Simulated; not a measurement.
System: Hf8SO15 (cell with a defect).

The calculation's input:

```
crystal:
  lattice:
    - [4.2172845437, 0.0, 5.1949679113]
    - [-5.0956762395, 5.1770571806, 0.0019234373]
    - [-5.0956762395, -5.1770571806, 0.0019234373]
  atoms:
    - { symbol: Hf, position: [0.7081795841, 0.9440393402, 0.486993507] }
    - { symbol: Hf, position: [0.7081795841, 0.4440393402, 0.986993507] }
    - { symbol: Hf, position: [0.7918204159, 0.013006493, 0.0559606598] }
    - { symbol: Hf, position: [0.7918204159, 0.513006493, 0.5559606598] }
    - { symbol: Hf, position: [0.2918204159, 0.5559606598, 0.013006493] }
    - { symbol: Hf, position: [0.2918204159, 0.0559606598, 0.513006493] }
    - { symbol: Hf, position: [0.2081795841, 0.486993507, 0.4440393402] }
    - { symbol: Hf, position: [0.2081795841, 0.986993507, 0.9440393402] }
    - { symbol: S, position: [0.9799930223, 0.1373375156, 0.3955208615] }
    - { symbol: O, position: [0.9799930223, 0.6373375156, 0.8955208615] }
    - { symbol: O, position: [0.5200069777, 0.6044791385, 0.3626624844] }
    - { symbol: O, position: [0.5200069777, 0.1044791385, 0.8626624844] }
    - { symbol: O, position: [0.0200069777, 0.3626624844, 0.1044791385] }
    - { symbol: O, position: [0.0200069777, 0.8626624844, 0.6044791385] }
    - { symbol: O, position: [0.4799930223, 0.8955208615, 0.1373375156] }
    - { symbol: O, position: [0.4799930223, 0.3955208615, 0.6373375156] }
    - { symbol: O, position: [0.3408778816, 0.8034924024, 0.4661506019] }
    - { symbol: O, position: [0.3408778816, 0.3034924024, 0.9661506019] }
    - { symbol: O, position: [0.1591221184, 0.5338493981, 0.6965075976] }
    - { symbol: O, position: [0.1591221184, 0.0338493981, 0.1965075976] }
    - { symbol: O, position: [0.6591221184, 0.6965075976, 0.0338493981] }
    - { symbol: O, position: [0.6591221184, 0.1965075976, 0.5338493981] }
    - { symbol: O, position: [0.8408778816, 0.9661506019, 0.8034924024] }
    - { symbol: O, position: [0.8408778816, 0.4661506019, 0.3034924024] }
  host:
    lattice:
      - [5.0956762395, 0.0, -0.0019234373]
      - [0.0, 5.1770571806, 0.0]
      - [-0.8783916959, 0.0, 5.1968913486]
    atoms:
      - { symbol: Hf, position: [0.2771467369, 0.4570458332, 0.7081795841] }
      - { symbol: Hf, position: [0.7228532631, 0.9570458332, 0.7918204159] }
      - { symbol: Hf, position: [0.7228532631, 0.5429541668, 0.2918204159] }
      - { symbol: Hf, position: [0.2771467369, 0.0429541668, 0.2081795841] }
      - { symbol: O, position: [0.4471346452, 0.7418166541, 0.9799930223] }
      - { symbol: O, position: [0.5528653548, 0.2418166541, 0.5200069777] }
      - { symbol: O, position: [0.5528653548, 0.2581833459, 0.0200069777] }
      - { symbol: O, position: [0.4471346452, 0.7581833459, 0.4799930223] }
      - { symbol: O, position: [0.0712348773, 0.3373418005, 0.3408778816] }
      - { symbol: O, position: [0.9287651227, 0.8373418005, 0.1591221184] }
      - { symbol: O, position: [0.9287651227, 0.6626581995, 0.6591221184] }
      - { symbol: O, position: [0.0712348773, 0.1626581995, 0.8408778816] }
basis:
  ecutwfc: 420
  xc_grid: 2
kpoints:
  mp_grid: { grid: [2, 2, 2], shift: [0.5, 0.5, 0.5] }
hamiltonian:
  xc: pbesol
scf:
  occupations: { method: gaussian, width: 0.02 }
output:
  forces: true
  stress: false
  eigenvalues: true
  charged_corrections: { defect_position: [0.97999302, 0.13733752, 0.39552086] }
  write_density: true
  write_potential: true
  elf: true
  volumetric_format: npy
relax:
  adjacent_minimum: "off"
  f_tol: 0.03
  max_steps: 40
```

Command:

```sh
dft run input.yaml --threads 8 --pin off --max-ram 16384MiB --backend cpu --events-out ev --progress --plain --runs-dir out
```

The fields are those of the run's last geometry, not of the input's.

Level of theory: DFT PBEsol, scalar-relativistic, plane waves, PAW.

> What will maps of the valence pseudo-density and electron localisation function show?

Hf–O (1.96 Å): ρ at the midpoint is about 1.1 e/Å³; the ELF peaks at about 0.80 in the valence shell of O, 0.6 Å from its nucleus, and drops to about 0.20 between the two atoms (no localised pair shows between them).

> Does the calculation make it a metal, or give it a gap?

It is gapped, with a Kohn–Sham gap of 3.6 eV on the k-point mesh, an upper bound to the gap of this method.

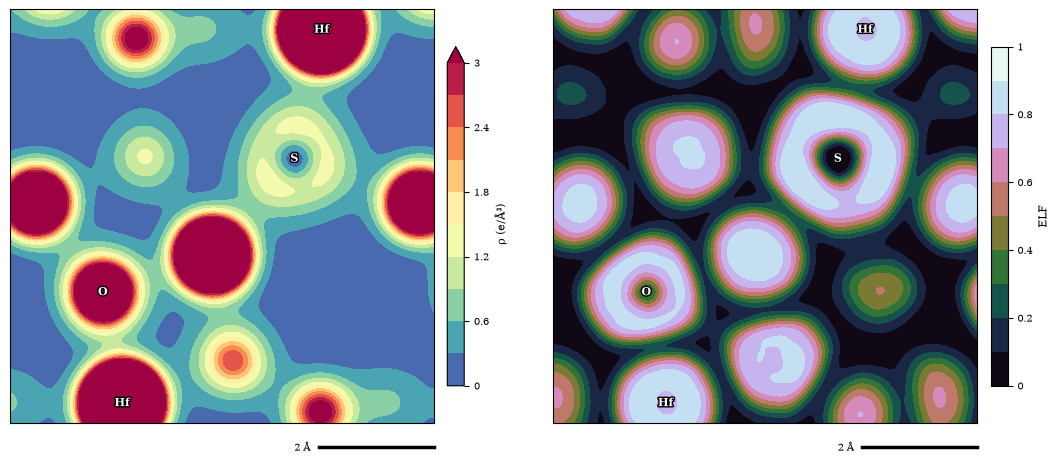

Computed valence pseudo-density and electron localisation function on the (001) plane of the calculation cell, in this order. Atoms just off the plane (Hf, 0.4 Å away and O, 0.5 Å away) can leave unmarked features too.

Core electrons are frozen (PAW), and the valence fields are smoothed inside the atomic spheres.

Time and hardware: the PBEsol relaxation behind this (24 atoms in its input) needed 61 s (wall time) on 8 threads of Arm Neoverse N1, with a peak memory of 1.3 GiB. The machine was shared with other jobs. The program was a development build.
